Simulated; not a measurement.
Given this structure:

```yaml
crystal:
  lattice:
    - [4.17473, 0.00000, 0.00000]
    - [0.00000, 4.17473, 0.00000]
    - [0.00000, 0.00000, 5.23738]
  atoms:
    - { symbol: Al, position: [0.50000, 0.50000, 0.50000] }
    - { symbol: Ga, position: [0.00000, 0.00000, 0.00000] }
    - { symbol: P, position: [0.00000, 0.50000, 0.25039] }
    - { symbol: P, position: [0.50000, 0.00000, 0.74961] }
```

What does this file describe?

The solid is AlGaP$_{2}$. It is primitive tetragonal, space group P-4m2 (No. 115). Cell content 1 Al, 1 Ga, 2 P; Z = 1. The neighbours of Al are four P in a distorted tetrahedral arrangement at 2.46 Å. Around each Ga lie four P in a distorted tetrahedral arrangement at 2.47 Å. Each P has two Al and two Ga in a distorted tetrahedral arrangement (2.46 Å to Al, 2.47 Å to Ga). The bonds build a three-dimensional framework.

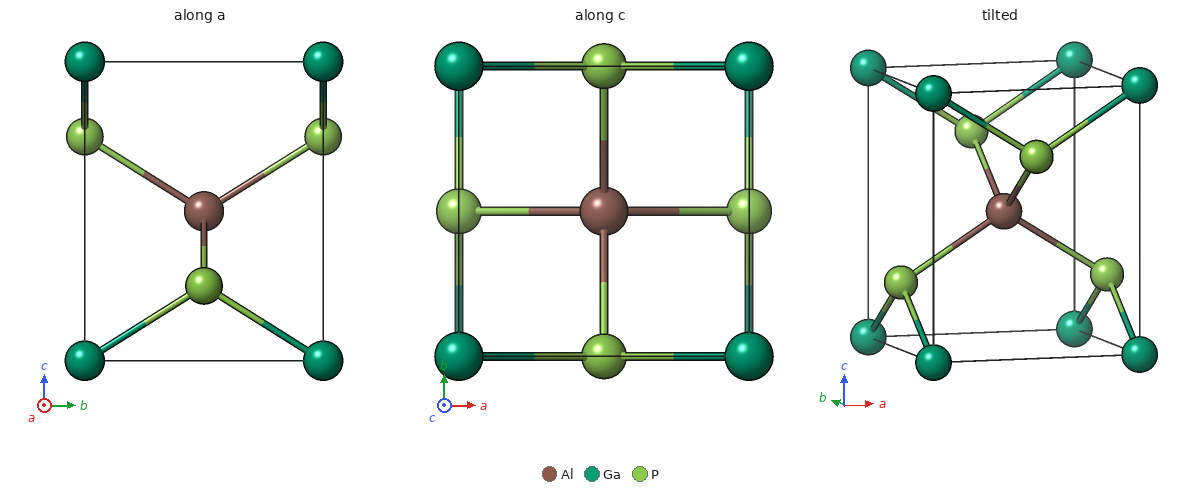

Ball-and-stick drawing of the structure, looking along the a axis, along the c axis and slightly off an axis. The conventional unit cell is outlined; an atom on or near a face, edge or corner is repeated at each equivalent position.

The starting point was a structure listed in the Materials Project. The cell was then strained or its atoms displaced on purpose. It went into a calculation with the program.

At this level of theory the cell isn't at rest (stretched, at -6 GPa), so its distances can differ from those at equilibrium, the more so the softer the solid.

Run time: the PBE single point behind this (4 atoms in its input) took 18 s of wall time on one thread of Intel Xeon at 2.5 GHz (Skylake/Cascade Lake), with a peak memory of 0.39 GiB. Launch command: `dft run input.yaml --threads 1 --pin off --max-ram 2560MiB --backend cpu --events-out ev --progress --plain --runs-dir out`. The host was shared with other jobs. The program was a development build.
